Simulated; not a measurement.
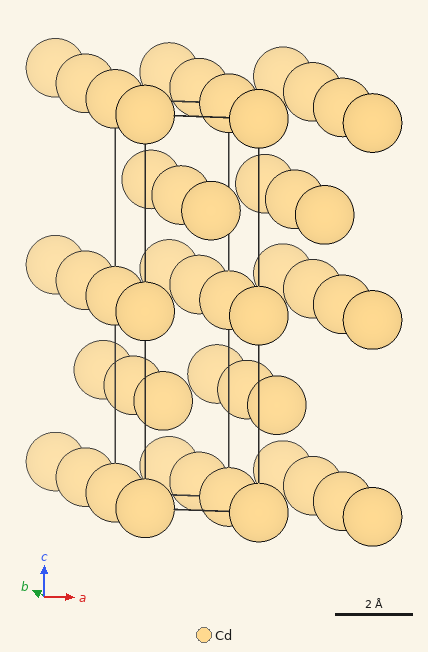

This is a symmetric starting cell of Cd. A spheres-only model of the cell of the calculation, repeated 2 × 3 × 1 with one cell outlined, seen slightly off an axis.

Computed with an electronic-structure code, DFT PBEsol, scalar-relativistic, plane waves, PAW. (plane-wave cutoff 420 eV; k-point mesh 15 × 15 × 4; occupations gaussian; smearing width 0.1 eV; no spin polarisation)

Change: The cell is strained by +2.0 % along c and −4.0 % across it (volume −5.9 %), the atoms keeping their fractional coordinates. No relaxation follows. The starting cell wasn't computed here and needn't be at equilibrium, so the pressure needn't be due to the change alone.

Input
```yaml
crystal:
  lattice:
    - [2.9699326148, 0.0, 0.0]
    - [-1.4849663074, 2.5720370919, 0.0]
    - [0.0, 0.0, 10.6413335392]
  atoms:
    - { symbol: Cd, position: [0.0, 0.0, 0.0] }
    - { symbol: Cd, position: [0.33333333, 0.66666667, 0.25] }
    - { symbol: Cd, position: [0.0, 0.0, 0.5] }
    - { symbol: Cd, position: [0.66666667, 0.33333333, 0.75] }
basis:
  ecutwfc: 420
kpoints:
  mp_grid: { grid: [15, 15, 4] }
hamiltonian:
  xc: pbesol
scf:
  occupations: { method: gaussian, width: 0.1 }
output:
  forces: true
  stress: true
  eigenvalues: true
```

Command:
```bash
dft run input.yaml --threads 1 --pin off --max-ram 1331MiB --backend cpu --events-out ev --progress --plain --runs-dir out
```

> What is the effect?

Among the bonded contacts that change: Cd–Cd 3.093 → 2.970 Å, Cd–Cd 3.161 → 3.165 Å. The space group stays P6_3/mmc (No. 194). The pressure is 1.8 GPa (not all of it need come from the change, since the unchanged cell can be under pressure at this level too). The principal stresses (compression positive) are 3.1 GPa along c and 1.2 GPa across it. All forces vanish by symmetry.

The changed structure in the same view:

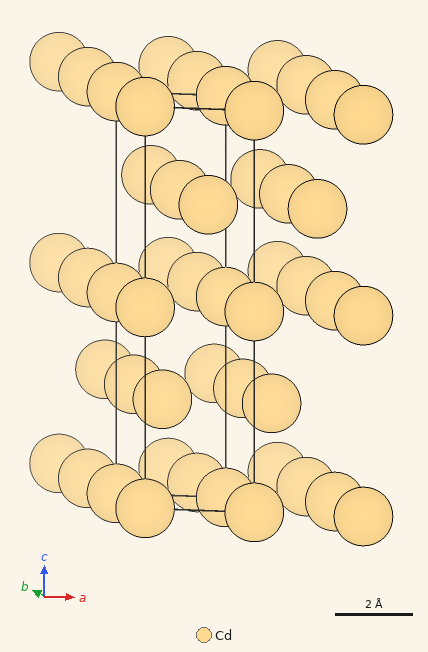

Run time: the PBEsol single point behind this (4 atoms in its input) took 8.1 s on one thread (processor not recorded). The program was a development build.
